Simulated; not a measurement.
# RhPb (P6/mmm): a series of runs, part 2 of 2

Earlier steps stand in the parts before.

## 3. Relaxation of cell and atoms, PBE

The input, input.yaml:

```yaml
crystal:
  lattice:
    - [5.678, 0.0, 0.0]
    - [-2.839, 4.9172922427, 0.0]
    - [0.0, 0.0, 4.428]
  atoms:
    - { symbol: Pb, position: [0.0, 0.0, 0.0] }
    - { symbol: Pb, position: [0.6666666667, 0.3333333333, 0.5] }
    - { symbol: Pb, position: [0.3333333333, 0.6666666667, 0.5] }
    - { symbol: Rh, position: [0.0, 0.5, 0.0] }
    - { symbol: Rh, position: [0.5, 0.5, 0.0] }
    - { symbol: Rh, position: [0.5, 0.0, 0.0] }
hamiltonian:
  xc: pbe
  pseudopotentials: { kind: paw }
kpoints:
  mp_grid: { grid: [6, 6, 6] }
scf:
  occupations: { method: fermi_dirac, width: 0.05 }
output:
  forces: true
  stress: true
  eigenvalues: true
  write_density: true
  write_potential: true
  elf: true
  volumetric_format: npy
relax:
  f_tol: 0.01
  max_steps: 40
  cell: { stress_tol: 0.05 }
```

Potentials or basis: built-in PAW.

Run with:

```bash
> dft run input.yaml --threads 2 --pin off --max-ram 5632MiB --backend cpu --events-out ev --progress --plain --runs-dir out
```

The program printed:

```text
Warning: RAYON_NUM_THREADS=2 ignored (pool sized by the plan → 2); use --threads N
Engine: dft, aarch64-unknown-linux-gnu
Pseudopotentials: kind: paw
Pseudopotential: Pb, paw, valence charge 14, recommended cutoff 420 eV (normal), Pb.paw
Pseudopotential: Rh, paw, valence charge 17, recommended cutoff 420 eV (normal), Rh.paw
Functional definition: PBE
  parameter kappa = 0.804
  parameter beta = 0.06672455060314922
  exchange = pbe_x(kappa = kappa, mu = beta*pi^2/3)
[... 121 lines left out ...]
  k-point 27: bands = ["-63.2935", "-63.2935", "-63.2816", "-31.3162", "-31.3162", "-31.2645", "-31.2645", "-31.2485", "-31.2003", "-31.1935", "-31.1447", "-31.1447", "-2.4833", "-2.4274", "-2.3830", "-2.3830", "-2.3676", "-2.3478", "-2.3478", "-2.2935", "-2.2935", "-2.2120", "-2.2120", "-2.1990", "-2.1712", "-2.1712", "-2.1348", "5.6352", "5.6352", "6.0980", "10.0486", "10.0486", "10.1271", "11.2878", "11.2878", "11.8011", "11.9197", "11.9197", "12.4260", "12.4260", "12.9260", "13.2029", "13.4169", "13.4169", "13.5092", "13.5092", "14.0064", "14.0818", "15.9000", "17.4108", "17.4108", "18.5800", "18.7417", "18.7417", "21.1548", "23.4709"]
--- Relaxed structure (4 steps of the walk, 3 accepted, 1 SCFs on fresh bases) ---
  F+E_penalty+E_count = -54928.28217692 eV   max|allowed force component| = 5.551e-17 eV/Å   (the final SCF, on the basis selected at the relaxed cell)
  cell:  # Å, volume = 129.5396 Å³
    - [5.755888793497661, 0.0, 0.0]
    - [-2.8779443967488305, 4.984745916527137, 0.0]
    - [0.0, 0.0, 4.514887984635273]
  atoms:
    - { symbol: Pb, position: [-1.0670275820896713e-37, 5.439787933109171e-36, 0.0] }
    - { symbol: Pb, position: [0.6666666666666669, 0.3333333333333333, 0.5] }
    - { symbol: Pb, position: [0.3333333333333333, 0.6666666666666667, 0.5] }
    - { symbol: Rh, position: [0.0, 0.5, 0.0] }
    - { symbol: Rh, position: [0.5, 0.5, 0.0] }
    - { symbol: Rh, position: [0.5, 5.439787933109171e-36, 0.0] }
```

rho_z.tsv:

```text
# z_ang	rho[e/angstrom^3]
# format = dft-planar-average/11
# lattice	5.755888793	0.000000000	0.000000000
# lattice	-2.877944397	4.984745917	0.000000000
# lattice	0.000000000	0.000000000	4.514887985
# sites	6
# site	82	-0.000000000	0.000000000	0.000000000
# site	82	2.877944397	1.661581972	2.257443992
# site	82	-0.000000000	3.323163944	2.257443992
# site	45	-1.438972198	2.492372958	0.000000000
# site	45	1.438972198	2.492372958	0.000000000
# site	45	2.877944397	0.000000000	0.000000000
0.000000	2.049749e0
0.141090	1.942504e0
0.282180	1.644069e0
0.423271	1.238959e0
0.564361	8.447471e-1
0.705451	5.407869e-1
[... 24 lines left out ...]
4.232707	1.644069e0
4.373798	1.942504e0
```

Run time: 44 s. Hardware: 2 threads of Arm Neoverse V2, shared host; peak memory 0.51 GiB.

What came out:

```yaml
Free_energy: -54928.2822 eV
Relaxed_volume: 21.59 Å³/atom
Relaxed_cell: a = 5.756 Å, b = 5.756 Å, c = 4.515 Å, α = 90.00°, β = 90.00°, γ = 120.00°
Space_group_after_relaxing_to_0.05_Å: P6/mmm (No. 191)
Energy_gained_by_relaxing: 17.0 meV/atom
Ionic_steps: 4
Pressure_after_relaxing: 0.0 GPa
Band_gap_on_the_k_mesh: none (metal or under the smearing width)
```

Step by step:
```
step  energy change (eV)  largest force (eV/Å)  volume (Å³)
   1              0.0000                0.0000       123.63
   2             -0.0994                0.0000       129.97
   3             -0.1001                0.0000       129.54
   4             -0.1018                0.0000       129.54
```

Final structure:
```yaml
crystal:
  lattice:
    - [5.75589, 0.00000, 0.00000]
    - [-2.87794, 4.98475, 0.00000]
    - [0.00000, 0.00000, 4.51489]
  atoms:
    - { symbol: Pb, position: [0.00000, 0.00000, 0.00000] }
    - { symbol: Pb, position: [0.66667, 0.33333, 0.50000] }
    - { symbol: Pb, position: [0.33333, 0.66667, 0.50000] }
    - { symbol: Rh, position: [0.00000, 0.50000, 0.00000] }
    - { symbol: Rh, position: [0.50000, 0.50000, 0.00000] }
    - { symbol: Rh, position: [0.50000, 0.00000, 0.00000] }
```

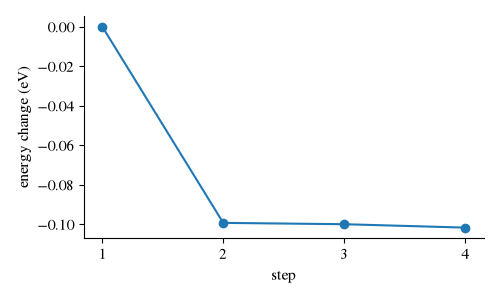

Energy along the run.

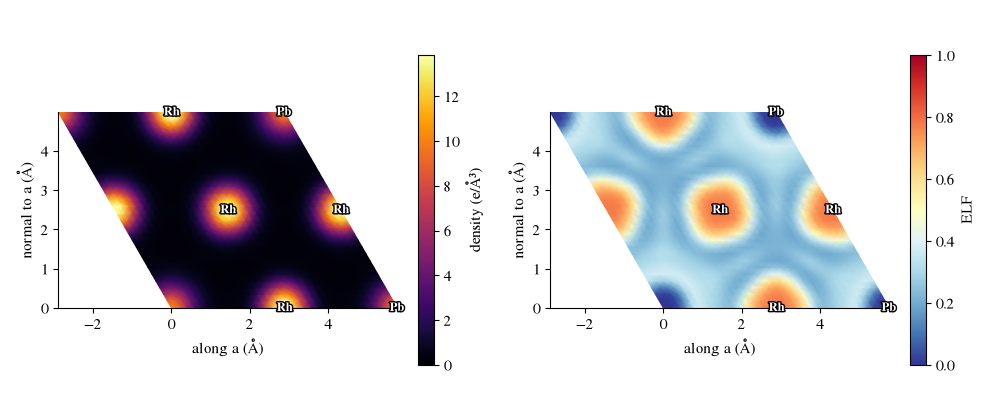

Density (left) and ELF (right) in the ab plane at z = 0.000 (fractional), which holds Pb and Rh. Only atoms in the plane are labelled. Both are smooth PAW fields of the valence electrons: close to the nuclei they are not physical.

Caveat: the plane-wave basis is chosen anew once the cell has moved, so the energies of steps on either side of that aren't comparable. PBE usually gives volumes a little too large and moduli too small.

## 4. Relaxation of cell and atoms, PBEsol

input.yaml: that of step 3 with these lines changed.

```diff
@@ -13,3 +13,3 @@
 hamiltonian:
-  xc: pbe
+  xc: pbesol
   pseudopotentials: { kind: paw }
@@ -23,6 +23,2 @@
   eigenvalues: true
-  write_density: true
-  write_potential: true
-  elf: true
-  volumetric_format: npy
 relax:
```

Run with:

```bash
> dft run input.yaml --threads 2 --pin off --max-ram 5632MiB --backend cpu --events-out ev --progress --plain --runs-dir out
```

It took 36 s on 2 threads of Arm Neoverse V2, shared host; peak memory 0.5 GiB.

The run converged. Its results:

```yaml
Free_energy: -54281.4735 eV
Relaxed_volume: 20.57 Å³/atom
Relaxed_cell: a = 5.664 Å, b = 5.664 Å, c = 4.444 Å, α = 90.00°, β = 90.00°, γ = 120.00°
Space_group_after_relaxing_to_0.05_Å: P6/mmm (No. 191)
Energy_gained_by_relaxing: 0.3 meV/atom
Ionic_steps: 4
Pressure_after_relaxing: 0.0 GPa
Band_gap_on_the_k_mesh: none (metal or under the smearing width)
```

The path:
| step | energy change (eV) | largest force (eV/Å) | volume (Å³) |
| --- | --- | --- | --- |
| 1 | 0.0000 | 0.0000 | 123.63 |
| 2 | -0.0016 | 0.0000 | 123.47 |
| 3 | -0.0017 | 0.0000 | 123.44 |
| 4 | -0.0016 | 0.0000 | 123.44 |

Final structure:
```
CELL_PARAMETERS angstrom
5.66360 0.00000 0.00000
-2.83180 4.90482 0.00000
0.00000 0.00000 4.44350
ATOMIC_POSITIONS crystal
Pb 0.00000 0.00000 0.00000
Pb 0.66667 0.33333 0.50000
Pb 0.33333 0.66667 0.50000
Rh 0.00000 0.50000 0.00000
Rh 0.50000 0.50000 0.00000
Rh 0.50000 0.00000 0.00000
```

Levels at points of the mesh, in eV from the Fermi level:
```
             k point  band 43  band 44  band 45  band 46  band 47  band 48  band 49  band 50
  (0.00, 0.00, 0.00)    -0.92    -0.92    -0.90    -0.90    -0.06     0.63     2.02     2.02
 (0.00, 0.00, -0.50)    -1.08    -1.08    -0.84    -0.84    -0.83    -0.83    -0.54     0.23
 (0.00, -0.50, 0.00)    -1.33    -1.05    -0.92     0.83     1.01     1.73     1.79     2.24
(0.00, -0.50, -0.50)    -1.40    -1.20    -1.09    -0.98    -0.61    -0.37     0.23     1.82
```

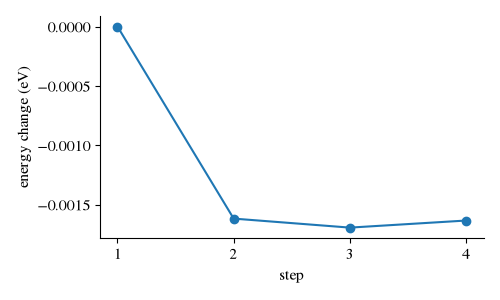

Energy along the run.

Caveat: the plane-wave basis is chosen anew once the cell has moved, so the energies of steps on either side of that aren't comparable; the PAW data sets come from PBE, with cores solved anew for the run's functional, which leaves a small shift of forces and pressure. The run has no spin-orbit coupling, so splittings on Pb are missing.

## 5. Relaxation of cell and atoms, RPBE

input.yaml: that of step 4 with these lines changed.

```diff
@@ -13,3 +13,3 @@
 hamiltonian:
-  xc: pbesol
+  xc: rpbe
   pseudopotentials: { kind: paw }
@@ -23,2 +23,6 @@
   eigenvalues: true
+  write_density: true
+  write_potential: true
+  elf: true
+  volumetric_format: npy
 relax:
```

Run with:

```bash
> dft run input.yaml --threads 2 --pin off --max-ram 5632MiB --backend cpu --events-out ev --progress --plain --runs-dir out
```

It took 50 s on 2 threads of Arm Neoverse V2, shared host; peak memory 0.52 GiB.

It converged, with:

```yaml
Free_energy: -54996.4693 eV
Relaxed_volume: 22.15 Å³/atom
Relaxed_cell: a = 5.803 Å, b = 5.803 Å, c = 4.556 Å, α = 90.00°, β = 90.00°, γ = 120.00°
Space_group_after_relaxing_to_0.05_Å: P6/mmm (No. 191)
Energy_gained_by_relaxing: 38.4 meV/atom
Ionic_steps: 6
Pressure_after_relaxing: 0.0 GPa
Band_gap_on_the_k_mesh: none (metal or under the smearing width)
```

Step by step:
| step | energy change (eV) | largest force (eV/Å) | volume (Å³) |
| --- | --- | --- | --- |
| 1 | 0.0000 | 0.0000 | 123.63 |
| 2 | -0.0315 | 0.0000 | 142.72 |
| 3 | -0.2220 | 0.0000 | 134.36 |
| 4 | -0.2274 | 0.0000 | 132.94 |
| 5 | -0.2274 | 0.0000 | 132.89 |
| 6 | -0.2302 | 0.0000 | 132.89 |

Final structure:
```xyz
6
Lattice="5.8032 0.0000 0.0000 -2.9016 5.0257 0.0000 0.0000 0.0000 4.5564" Properties=species:S:1:pos:R:3 pbc="T T T"
Pb    0.0000    0.0000    0.0000
Pb    2.9016    1.6752    2.2782
Pb    0.0000    3.3505    2.2782
Rh   -1.4508    2.5129    0.0000
Rh    1.4508    2.5129    0.0000
Rh    2.9016    0.0000    0.0000
```

Levels at points of the mesh, in eV from the Fermi level:
```tsv
k point	band 43	band 44	band 45	band 46	band 47	band 48	band 49	band 50	band 51	band 52
(0.00, 0.00, 0.00)	-0.87	-0.87	-0.84	-0.84	-0.21	0.53	1.82	1.82	2.87	3.50
(0.00, 0.00, -0.50)	-0.99	-0.99	-0.79	-0.79	-0.70	-0.70	-0.36	-0.04	0.53	0.54
(0.00, -0.50, 0.00)	-1.24	-0.95	-0.86	0.67	0.91	1.48	1.61	2.10	3.44	3.54
(0.00, -0.50, -0.50)	-1.29	-1.14	-1.00	-0.90	-0.55	-0.41	0.27	1.65	3.00	3.91
```

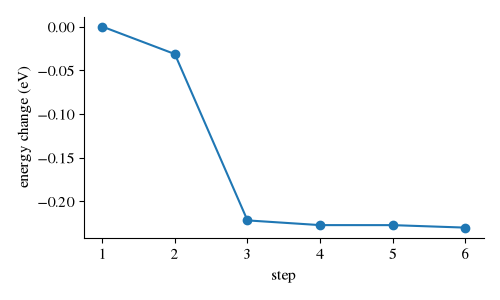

Energy along the run.

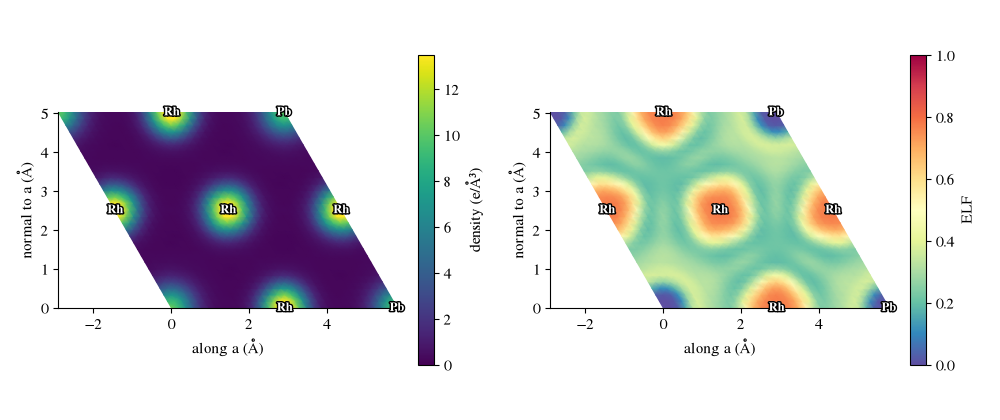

Density (left) and ELF (right) in the ab plane at z = 0.000 (fractional), which holds Pb and Rh. Only atoms in the plane are labelled; the density scale stops at 13.48 e/Å³. Both are smooth PAW fields of the valence electrons: close to the nuclei they are not physical.

Caveat: the plane-wave basis is chosen anew once the cell has moved, so the energies of steps on either side of that aren't comparable; the PAW data sets come from PBE, with cores solved anew for the run's functional, which leaves a small shift of forces and pressure.

## 6. The runs side by side

```csv
level,gap on the mesh (eV),pressure (GPa),relaxed volume (Å³/atom)
LDA,none,0.0,20.07
PBE,none,0.0,21.59
PBEsol,none,0.0,20.57
RPBE,none,0.0,22.15
```

Alike in all rows: task relaxation of cell and atoms; potentials or basis built-in PAW; no spin polarisation; cell relaxed; k mesh 6 × 6 × 6; cutoff (eV) 420; smearing fermi-dirac 0.05 eV.

Caveats: the plane-wave basis is chosen anew once the cell has moved, so the energies of steps on either side of that aren't comparable; the PAW data sets come from PBE, with cores solved anew for the run's functional, which leaves a small shift of forces and pressure (some runs).

Total energies depend on the potentials used, so only differences within one code and one set of settings carry meaning.
